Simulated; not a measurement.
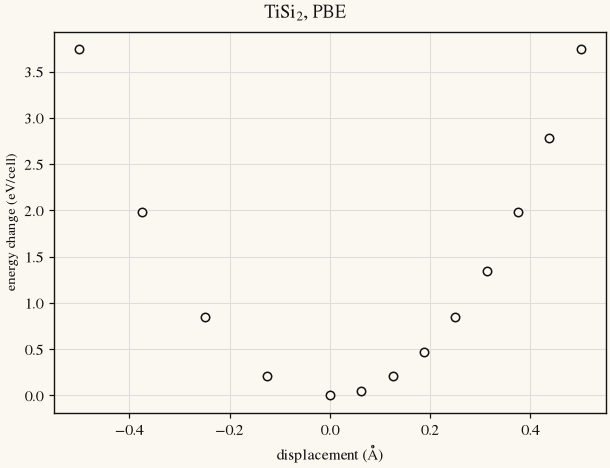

The picture above shows the energy change against displacement for TiSi₂, space group Fddd (No. 70).

Structure:
```xyz
6
Lattice="0.0000 4.1352 4.2796 2.4039 0.0000 4.2796 2.4039 4.1352 0.0000" Properties=species:S:1:pos:R:3 pbc="T T T"
Ti    3.6058    6.2028    6.4194
Ti    2.4039    4.1352    4.2796
Si    1.2019    0.7181    2.1398
Si    1.2019    3.4171    2.1398
Si    2.4039    1.3495    4.2796
Si    2.4039    6.9208    4.2796
```

Method: all atoms of one element of a crystal moved along a line, all else fixed, by plane-wave density functional theory with PAW datasets, free energies less that of the undisturbed cell, pressure positive in compression; scalar-relativistic. Level: PBE, no spin polarisation.

- wave cutoff: 420 eV
- k mesh: 14×14×14
- occupations: Gaussian
- smearing width: 0.15 eV
- k shift: (0, 0, 0) (mesh steps)
- start: relaxed
- moved element: Ti
- direction: (0, 0, 1) (Cartesian unit vector)

The points at displacement −0.375, −0.125, 0.25 and 0.5 follow from computed ones by symmetry.

From this curve and the settings, what does the calculation give for the force along the direction (sum over moved atoms) and pressure at the same points?

The force along the direction (sum over moved atoms) falls from 16.8 eV/Å at displacement −0.5000 Å to −16.8 eV/Å at 0.5000 Å, and changes sign near 0.00 Å. The pressure goes from 17.1 GPa at displacement −0.5000 Å to 17.1 GPa at 0.5000 Å, not monotonically, with a low of 0.0 GPa at 0.0000 Å.

```tsv
displacement (Å)	force along the direction (sum over moved atoms) (eV/Å)	pressure (GPa)
-0.5000	16.8	17.1
-0.3750	11.4	9.6
-0.2500	7.0	4.2
-0.1250	3.3	1.0
0.0000	0.0	0.0
0.0625	-1.6	0.3
0.1250	-3.3	1.0
0.1875	-5.1	2.4
0.2500	-7.0	4.2
0.3125	-9.1	6.6
0.3750	-11.4	9.6
0.4375	-14.0	13.1
0.5000	-16.8	17.1
```

Run times: 9 of the runs behind this (PBE single point; inputs of 6 atoms) took 15 to 27 s of wall time each (median 26 s), on one thread of AMD EPYC 9R45 (Zen 5). Launch command: `dft run input.yaml --threads 1 --pin off --max-ram 2560MiB --backend cpu --events-out ev --progress --plain --runs-dir out`. The hosts were shared, so the times are rough. The program was a development build.
